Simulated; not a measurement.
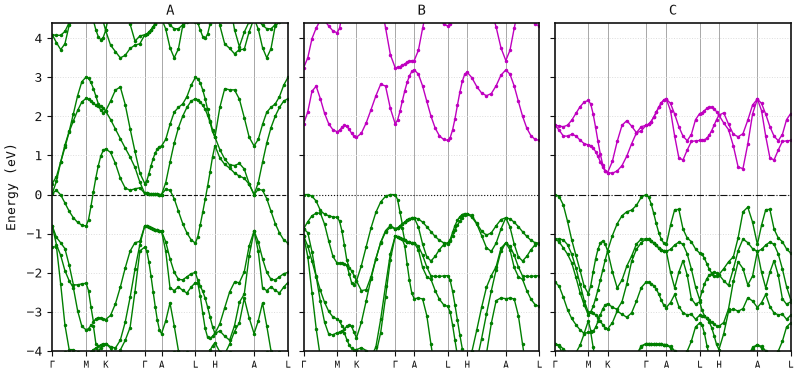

Band structures of three compounds with space group P-3m1 and 3 atoms in the cell that differ in one element, each in its own cell. Zero is the valence-band top, or the Fermi level for a metal. Level of theory: DFT, PBE, all-electron LAPW, scalar-relativistic, no spin polarisation.

**Which panel is which compound? They are SnS₂, TaS₂ and PtS₂.**

A is TaS₂; B is SnS₂; C is PtS₂. Gaps along the path: SnS₂ 1.39 eV (indirect), at 20.5 Å³ per atom; TaS₂ no gap (a metal), at 19.0 Å³ per atom; PtS₂ 0.55 eV (indirect), at 18.3 Å³ per atom.

SnS₂: the atoms aren't at rest in this cell (largest force 0.5 eV/Å), so the relaxed material can differ. TaS₂: the atoms aren't at rest in this cell (largest force 1.2 eV/Å), so the relaxed material can differ. PtS₂: the atoms aren't at rest in this cell (largest force 0.3 eV/Å), so the relaxed material can differ. Spin-orbit coupling is left out, which matters for Pt.

Timing: 3 timed runs behind this (inputs of 3 atoms) took 22 to 54 s of wall time each, on one thread (processor not recorded). The program was a development build.
